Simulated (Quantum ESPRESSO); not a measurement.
System: CuO, space group Cc (No. 9), 4 atoms in the primitive cell.

```
Cu O
1.0
     2.34465   -1.71340    0.00000
     2.34465    1.71340    0.00000
    -0.86055    0.00000    5.05944
Cu O
2 2
Direct
  0.49680 0.00320 0.50000
  0.00320 0.49680 0.00000
  0.40560 0.57140 0.75370
  0.57140 0.40560 0.25370
```

Computed with Quantum ESPRESSO 7.5: PBE, unnamed-code NC SR PBE, no spin polarisation, no spin-orbit coupling, 10×10×5 k mesh, 1252 eV cutoff, Fermi-Dirac smearing of 0.05 eV.

What will the band structure look like? The path is Γ–Y–F|L–I|I1–Z–F1|Y–X1|X–Γ–N|M–Γ.

A metal: 2 bands cross the Fermi level along this path. Bands cross the Fermi level on Γ–Y, I1–Z, Z–F1, X–Γ, Γ–N and M–Γ, and not on Y–F, L–I and Y–X1. At Γ the nearest levels lie 1.59 eV below and 0.22 eV above the Fermi level.

The run has no spin polarisation, though such a crystal can be magnetic. Semilocal functionals often make such compounds metallic where correlation or magnetic order opens a gap, which also shifts bond lengths. The cell is at 6 GPa in this functional. Bands are joined in order of energy, so crossings between the computed points show as kinks or gaps. In reduced coordinates of the cell that was run, Y is (−0.5, −0.5, 0), F is (−0.525, −0.525, 0.326), L is (−0.5, −0.5, 0.5), I is (−0.634, −0.366, 0.5), I1 is (−0.366, 0.366, 0.5), Z is (0, 0, 0.5), F1 is (−0.475, −0.475, 0.674), X1 is (−0.613, −0.387, 0), X is (−0.387, 0.387, 0), N is (−0.5, 0, 0) and M is (−0.5, 0, 0.5).

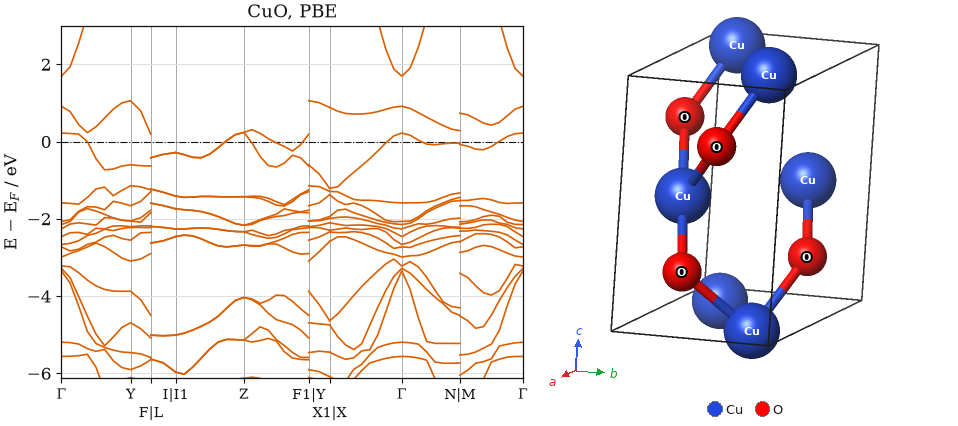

Band structure, beside the structure. Energies are counted from the Fermi level.

Run time: the PBE band structure behind this (4 atoms in its input) took 7.3 min of wall time on one thread of Arm Neoverse V1. The host was shared with other jobs, which can slow a run.
